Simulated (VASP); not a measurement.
# Run report: AlAs, geometry relaxation (part 2 of 2)

The same run, continued: AlAs (F-43m, 2 atoms in the cell); Kohn-Sham DFT of a periodic cell, r2SCAN with rVV10, VASP PAW PBE potentials, recommended, no spin polarisation (VASP 6.6.1); cutoff 600 eV, 8×8×8 k-mesh, Gaussian smearing of 0.02 eV. The structure derives from a Materials Project entry.

Geometry of the input (Å; fractional positions):
```
0.0000  2.8379  2.8379
2.8379  0.0000  2.8379
2.8379  2.8379  0.0000
Al 0.0000  0.0000  0.0000
As 0.2500  0.2500  0.2500
```

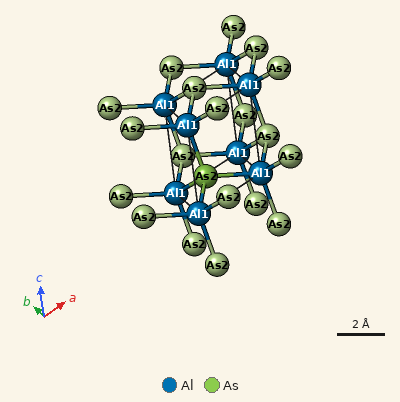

Figure 1. The geometry at step 1 of the log (ball-and-stick view of the cell of the calculation, seen slightly off an axis; neighbours outside the cell are drawn fainter; atoms are numbered from 1 in the order of the input).

Parts of OUTCAR, continued:
```
   k-points           NKPTS =     29   k-points in BZ     NKDIM =     29   number of bands    NBANDS=      8
   number of dos      NEDOS =    301   number of ions     NIONS =      2
   total plane-waves  NPLWV =  32768
   dimension x,y,z NGX =    32 NGY =   32 NGZ =   32
   dimension x,y,z NGXF=    64 NGYF=   64 NGZF=   64
   ions per type =               1   1
   NGX,Y,Z   is equivalent  to a cutoff of  13.26, 13.26, 13.26 a.u.
   NGXF,Y,Z  is equivalent  to a cutoff of  26.51, 26.51, 26.51 a.u.
 SYSTEM =  unknown system
   PREC   = accura    normal or accurate (medium, high low for compatibility)
   ISTART =      0    job   : 0-new  1-cont  2-samecut
   ICHARG =      2    charge: 1-file 2-atom 10-const
   ISPIN  =      1    spin polarized calculation?
   LNONCOLLINEAR =      F non collinear calculations
   LSORBIT =      F    spin-orbit coupling
   LASPH  =      T    aspherical Exc in radial PAW
   ENCUT  =  600.0 eV  44.10 Ry    6.64 a.u.   8.02  8.02  8.02*2*pi/ulx,y,z
   NELM   =    100;   NELMIN=  2; NELMDL= -5     # of ELM steps
   EDIFF  = 0.1E-06   stopping-criterion for ELM
   LREAL  =      F    real-space projection
   EDIFFG = -.5E-02   stopping-criterion for IOM
   NSW    =     90    number of steps for IOM
   IBRION =      2    ionic relax: 0-MD 1-quasi-New 2-CG
   NFREE  =      1    steps in history (QN), initial steepest desc. (CG)
   ISIF   =      3    stress and relaxation
   ISYM   =      2    0-nonsym 1-usesym 2-fastsym
   POTIM  = 0.5000    time-step for ionic-motion
   TEBEG  =    0.0;   TEEND  =   0.0 temperature during run
   PSTRESS=    0.0 pullay stress
   NELECT =       8.0000    total number of electrons
   NUPDOWN=      -1.0000    fix difference up-down
   EMIN   =  10.00;   EMAX   =-10.00  energy-range for DOS
   EFERMI =   0.00;   METHOD = LEGACY
   ISMEAR =     0;   SIGMA  =   0.02  broadening in eV -4-tet -1-fermi 0-gaus
   EFERMI_NEDOS =   21; number of points for ismear=-14 and -15
   IALGO  =     38    algorithm
   IMIX   =      4    mixing-type and parameters
     AMIX     =   0.40;   BMIX     =  1.00
     AMIX_MAG =   1.60;   BMIX_MAG =  1.00
  volume/ion in A,a.u.               =      22.86       154.24
  Fermi-wavevector in a.u.,A,eV,Ry     =   0.915723  1.730466 11.409155  0.838549
  Thomas-Fermi vector in A             =   2.040497
   LORBIT       =      0    0 simple, 1 ext, 2 COOP (PROOUT), +10 PAW based schemes
   METAGGA = R2SCAN    functional components
   LHFCALC =     F    Hartree Fock is set to
   AEXX    =    0.0000 exact exchange contribution
   IVDW_NL    =     2    kernel type
   BPARAM     =11.9500
   IVDW    =     0    specifies the selected vdW correction
   LEPSILON=     F    determine dielectric tensor
   LRPA    =     F    only Hartree local field effects (RPA)
 conjugate gradient relaxation of ions
 non-spin polarized calculation
 Gauss-broadening in eV      SIGMA  =   0.02
  energy-cutoff  :      600.00
  volume of cell :       45.71
 maximum number of plane-waves:      1540
   NGX = 17   NGY = 17   NGZ = 17

--------------------------------------- Ionic step        1  -------------------------------------------

 number of electron       8.0000001 magnetization

 Free energy of the ion-electron system (eV)
  ---------------------------------------------------
  ext. energy  EPLUGINS =         0.00000000
  ---------------------------------------------------
  free energy    TOTEN  =       -22.47962145 eV

  energy without entropy =      -22.47962145  energy(sigma->0) =      -22.47962145

------------------------ aborting loop because EDIFF is reached ----------------------------------------

  FORCE on cell =-STRESS in cart. coord.  units (eV):
  Direction    XX          YY          ZZ          XY          YZ          ZX
  --------------------------------------------------------------------------------------
  -------------------------------------------------------------------------------------
  Total       -0.1160674     -0.1160674     -0.1160674      0.0000000     -0.0000000     -0.0000000
  in kB       -4.0681702     -4.0681702     -4.0681702      0.0000000     -0.0000000     -0.0000000
  external PRESSURE =      -4.0681702 kB  Pullay stress =       0.0000000 kB

 VOLUME and BASIS-vectors are now :
 -----------------------------------------------------------------------------
  energy-cutoff  :      600.00
  volume of cell :       45.71
      direct lattice vectors                 reciprocal lattice vectors
     0.000000000  2.837900800  2.837900800    -0.176186567  0.176186567  0.176186567
     2.837900800  0.000000000  2.837900800     0.176186567 -0.176186567  0.176186567
     2.837900800  2.837900800  0.000000000     0.176186567  0.176186567 -0.176186567

 POSITION                                       TOTAL-FORCE (eV/Angst)
 -----------------------------------------------------------------------------------
      0.00000      0.00000      0.00000         0.000000     -0.000000     -0.000000
      1.41895      1.41895      1.41895        -0.000000      0.000000      0.000000
 -----------------------------------------------------------------------------------
    total drift:                               -0.000000     -0.000000     -0.000000

  FREE ENERGIE OF THE ION-ELECTRON SYSTEM (eV)
  ---------------------------------------------------
  free  energy   TOTEN  =       -22.4796214496 eV

  energy  without entropy=      -22.4796214496  energy(sigma->0) =      -22.47962145

--------------------------------------- Ionic step        2  -------------------------------------------

 number of electron       8.0000001 magnetization

------------------------ aborting loop because EDIFF is reached ----------------------------------------

  FORCE on cell =-STRESS in cart. coord.  units (eV):
  Direction    XX          YY          ZZ          XY          YZ          ZX
  --------------------------------------------------------------------------------------
  -------------------------------------------------------------------------------------
  Total        0.0701762      0.0701762      0.0701762      0.0000000     -0.0000000     -0.0000000
  in kB        2.4804550      2.4804550      2.4804550      0.0000000     -0.0000000     -0.0000000
  external PRESSURE =       2.4804550 kB  Pullay stress =       0.0000000 kB

 VOLUME and BASIS-vectors are now :
 -----------------------------------------------------------------------------
  energy-cutoff  :      600.00
  volume of cell :       45.33
      direct lattice vectors                 reciprocal lattice vectors
    -0.000000000  2.829955532  2.829955532    -0.176681221  0.176681221  0.176681221
     2.829955532  0.000000000  2.829955532     0.176681221 -0.176681221  0.176681221
     2.829955532  2.829955532 -0.000000000     0.176681221  0.176681221 -0.176681221

 POSITION                                       TOTAL-FORCE (eV/Angst)
 -----------------------------------------------------------------------------------
      2.82996      5.65991      2.82996         0.000000      0.000000      0.000000
      1.41498      1.41498      1.41498        -0.000000     -0.000000     -0.000000
 -----------------------------------------------------------------------------------
    total drift:                               -0.000000     -0.000000     -0.000000

  FREE ENERGIE OF THE ION-ELECTRON SYSTEM (eV)
  ---------------------------------------------------
  free  energy   TOTEN  =       -22.4798605685 eV

  energy  without entropy=      -22.4798605685  energy(sigma->0) =      -22.47986057

--------------------------------------- Ionic step        3  -------------------------------------------

 number of electron       8.0000001 magnetization

 Free energy of the ion-electron system (eV)
  ---------------------------------------------------
  ext. energy  EPLUGINS =         0.00000000
  ---------------------------------------------------
  free energy    TOTEN  =       -22.47995444 eV

  energy without entropy =      -22.47995444  energy(sigma->0) =      -22.47995444

 E-fermi :   3.7586     XC(G=0):  -9.4843     alpha+bet :-10.2523

 val. band max:        3.6421157456   @ k =   0.0000   0.0000   0.0000
 cond. band min:       5.3845837104   @ k =   0.5000   0.5000   0.0000
 fundamental gap:      1.7424679648
 Fermi energy:         3.7585685431

 k-point     1 :       0.0000    0.0000    0.0000
  band No.  band energies     occupation
      1      -8.6721      2.00000
      2       3.6421      2.00000
      3       3.6421      2.00000
      4       3.6421      2.00000
      5       6.2996      0.00000
      6       8.3336      0.00000
      7       8.3336      0.00000
      8       8.3336      0.00000

 k-point     2 :       0.1250    0.0000    0.0000
  band No.  band energies     occupation
      1      -8.5119      2.00000
      2       2.2474      2.00000
      3       3.4780      2.00000
      4       3.4780      2.00000
      5       6.9722      0.00000
      6       8.6273      0.00000
      7       8.6273      0.00000
      8       8.7940      0.00000

 k-point     3 :       0.2500    0.0000    0.0000
  band No.  band energies     occupation
      1      -8.0674      2.00000
      2       0.2210      2.00000
      3       3.1510      2.00000
      4       3.1510      2.00000
      5       6.7453      0.00000
      6       8.9778      0.00000
      7       8.9778      0.00000
      8      10.6666      0.00000

 k-point     4 :       0.3750    0.0000    0.0000
  band No.  band energies     occupation
      1      -7.4926      2.00000
      2      -1.3969      2.00000
      3       2.8876      2.00000
      4       2.8876      2.00000
      5       6.3883      0.00000
      6       8.8464      0.00000
      7       8.8464      0.00000
      8      11.9345      0.00000

 k-point     5 :       0.5000    0.0000    0.0000
  band No.  band energies     occupation
      1      -7.1855      2.00000
      2      -2.0622      2.00000
      3       2.7915      2.00000
      4       2.7915      2.00000
      5       6.2553      0.00000
      6       8.7210      0.00000
      7       8.7210      0.00000
      8      11.9613      0.00000

 [... the levels of 18 k-points are left out ...]

 k-point    24 :      -0.3750    0.2500    0.1250
  band No.  band energies     occupation
      1      -6.9101      2.00000
      2      -1.7303      2.00000
      3       0.9029      2.00000
      4       2.0611      2.00000
      5       7.7237      0.00000
      6       8.3088      0.00000
      7      10.8465      0.00000
      8      11.8199      0.00000

 [... further k-points ...]

------------------------ aborting loop because EDIFF is reached ----------------------------------------

  FORCE on cell =-STRESS in cart. coord.  units (eV):
  Direction    XX          YY          ZZ          XY          YZ          ZX
  --------------------------------------------------------------------------------------
  -------------------------------------------------------------------------------------
  Total        0.0070213      0.0070213      0.0070213      0.0000000      0.0000000      0.0000000
  in kB        0.2474724      0.2474724      0.2474724      0.0000000      0.0000000      0.0000000
  external PRESSURE =       0.2474724 kB  Pullay stress =       0.0000000 kB

 VOLUME and BASIS-vectors are now :
 -----------------------------------------------------------------------------
  energy-cutoff  :      600.00
  volume of cell :       45.46
      direct lattice vectors                 reciprocal lattice vectors
    -0.000000000  2.832633358  2.832633358    -0.176514196  0.176514196  0.176514196
     2.832633358  0.000000000  2.832633358     0.176514196 -0.176514196  0.176514196
     2.832633358  2.832633358 -0.000000000     0.176514196  0.176514196 -0.176514196

 POSITION                                       TOTAL-FORCE (eV/Angst)
 -----------------------------------------------------------------------------------
      0.00000      0.00000      0.00000        -0.000000     -0.000000     -0.000000
      1.41632      1.41632      1.41632         0.000000      0.000000      0.000000
 -----------------------------------------------------------------------------------
    total drift:                               -0.000000     -0.000000     -0.000000

  FREE ENERGIE OF THE ION-ELECTRON SYSTEM (eV)
  ---------------------------------------------------
  free  energy   TOTEN  =       -22.4799544442 eV

  energy  without entropy=      -22.4799544442  energy(sigma->0) =      -22.47995444

 reached required accuracy - stopping structural energy minimisation
```

CONTCAR:
```
AlAs
   1.00000000000000
    -0.0000000000000000    2.8326333578673921    2.8326333578673921
     2.8326333578673921    0.0000000000000000    2.8326333578673921
     2.8326333578673921    2.8326333578673921   -0.0000000000000000
  Al              As
     1     1
Direct
     0.0000000000000000    0.0000000000000000    0.0000000000000000
     0.2500000000000000    0.2500000000000000    0.2500000000000000

  0.00000000E+00  0.00000000E+00  0.00000000E+00
  0.00000000E+00  0.00000000E+00  0.00000000E+00
```

Trajectory as extended XYZ (Å, eV, eV/Å), 3 frames, from step=0 to step=2:
```
2
Lattice="0.0000 2.8379 2.8379 2.8379 0.0000 2.8379 2.8379 2.8379 0.0000" Properties=species:S:1:pos:R:3:forces:R:3 step=0 energy=-22.47962
Al    0.0000    0.0000    0.0000    0.0000   0.0000   0.0000
As    1.4189    1.4189    1.4189    0.0000   0.0000   0.0000
2
Lattice="-0.0000 2.8300 2.8300 2.8300 0.0000 2.8300 2.8300 2.8300 -0.0000" Properties=species:S:1:pos:R:3:forces:R:3 step=1 energy=-22.47986
Al    2.8300    5.6599    2.8300    0.0000   0.0000   0.0000
As    1.4150    1.4150    1.4150    0.0000   0.0000   0.0000
2
Lattice="-0.0000 2.8326 2.8326 2.8326 0.0000 2.8326 2.8326 2.8326 -0.0000" Properties=species:S:1:pos:R:3:forces:R:3 step=2 energy=-22.47995
Al    0.0000    0.0000    0.0000    0.0000   0.0000   0.0000
As    1.4163    1.4163    1.4163    0.0000   0.0000   0.0000
```

Key numbers:

| quantity | value |
| --- | --- |
| outcome | converged |
| space group (tolerance 0.01 Å) | F-43m (216) |
| electrons treated | 8 |
| free energy | −22.4800 eV |
| Fermi energy | 3.759 eV |
| gap on the k-point mesh | 1.74 eV |
| pressure | 0.02 GPa |
| final volume | 45.46 Å³ |
| largest force (length of the vector) at the end | under 0.001 eV/Å |
| final cell | a = 4.006 Å, b = 4.006 Å, c = 4.006 Å, α = 60.00°, β = 60.00°, γ = 60.00° |
| hardware | 1 thread of Intel Xeon (Granite Rapids), 64 GiB of memory available, shared host |
| wall time | 2.3 min |
| peak memory | 0.32 GiB |
